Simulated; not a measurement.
The coordinates of a crystal:

```
In Sb
1.0
     2.91900    0.00000    0.00000
     0.00000    5.61800    0.00000
     0.00000    0.00000    3.06600
In Sb
1 1
Cartesian
  0.0000 0.0000 0.0000
  0.0000 2.8090 2.2995
```

Question: Say what kind of structure these coordinates give.

Answer: The solid is InSb. The structure has Pmm2 (No. 25) symmetry and a primitive orthorhombic lattice. The cell has 2 atoms, namely 1 In, 1 Sb.

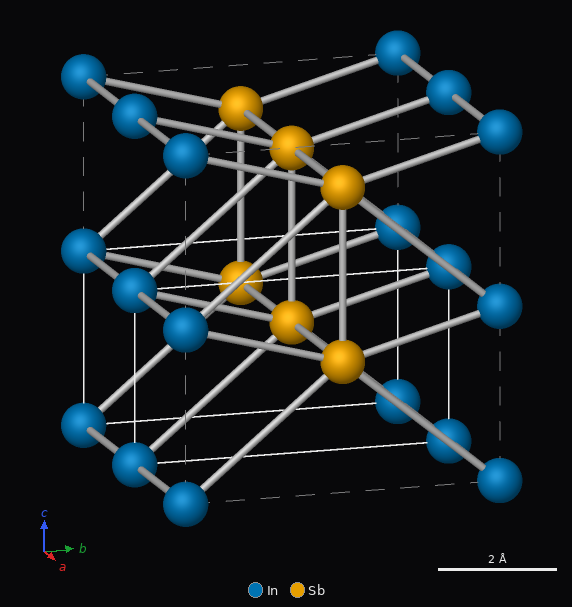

Shown here is a ball-and-stick view of the crystal, taken slightly off an axis. One conventional unit cell is drawn solid; the view covers 2×1×2 cells.

Source of the structure: a structure as deposited in the Crystallography Open Database. Earlier steps of the study may have refined or changed the cell and positions. It went into a calculation with the program.

At this level of theory the cell isn't at rest (compressed, at 8 GPa), so its distances can differ from those at equilibrium, the more so the softer the solid.

Cost: the run behind this (2 atoms in its input) needed 5.5 s of wall time on 2 threads of Intel Xeon Platinum 8488C (Sapphire Rapids), with a peak memory of 0.56 GiB. The host was shared with other jobs. The program was a development build.
